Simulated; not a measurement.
Consider CoO.

Space group P3m1; the calculation finds a residual pressure of about 10 GPa at this fixed cell; spin-polarised. Net moment 0.0 μB in the 4-atom cell of the calculation; not all magnetic orders were tried. Effective Hubbard U: 3.3 eV on Co d. The cell comes from a database of computed structures, not from a measurement.

```
CELL_PARAMETERS angstrom
3.19765 0.00000 0.00000
-1.59882 2.76924 0.00000
0.00000 0.00000 5.22871
ATOMIC_POSITIONS crystal
Co 0.33333 0.66667 0.00347
Co 0.66667 0.33333 0.50336
O 0.33333 0.66667 0.37161
O 0.66667 0.33333 0.87156
```

All numbers below come from an electronic-structure code, DFT PBE+U, scalar-relativistic, plane waves, PAW.

Question: Which states lie at the band edges, or at the Fermi level if it is a metal?

Answer: It is gapped, with a Kohn–Sham gap of 1.1 eV at the computed k-points.
- The top of the valence band: Co 3d (55 %) and O 2p (45 %) by Löwdin projection on a minimal orbital set; in space Co about 60 % and O about 40 %.
- The bottom of the conduction band: Co 4s (60 %) and O 2s (30 %) by Löwdin projection on a minimal orbital set; in space O about 55 % and Co about 45 %. The two measures disagree here: the projection uses a minimal set of atomic orbitals, while the spatial cells share out diffuse density by volume.

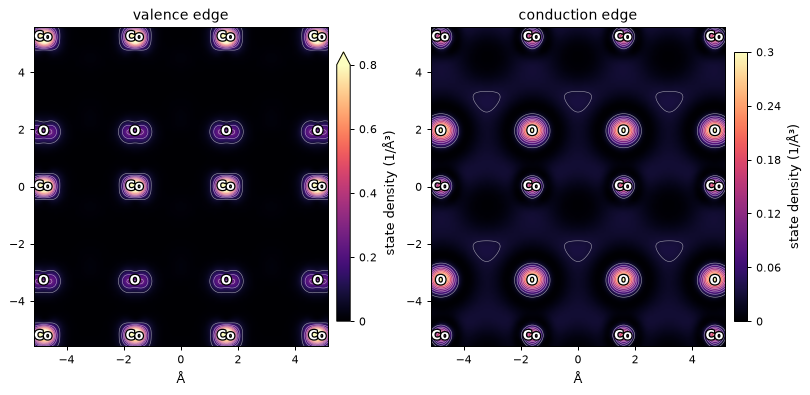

Computed densities of these states (windows −0.6 to 0.0 eV and +1.1 to +1.7 eV about the valence-band maximum) on the (100) plane of the conventional cell.

The plotted fields are those of the smooth pseudo-waves, so they aren't physical inside the PAW spheres.

Run times: of two timed runs behind this (inputs of 4 atoms), the shorter needed 2 min of wall time and the longer 3 min, on 2 threads of Arm Neoverse N1. Launch command: `dft run input.yaml --threads 2 --pin off --max-ram 4096MiB --backend cpu --events-out ev --progress --plain --runs-dir out`. The hosts were shared, so the times are rough. The program was a development build.
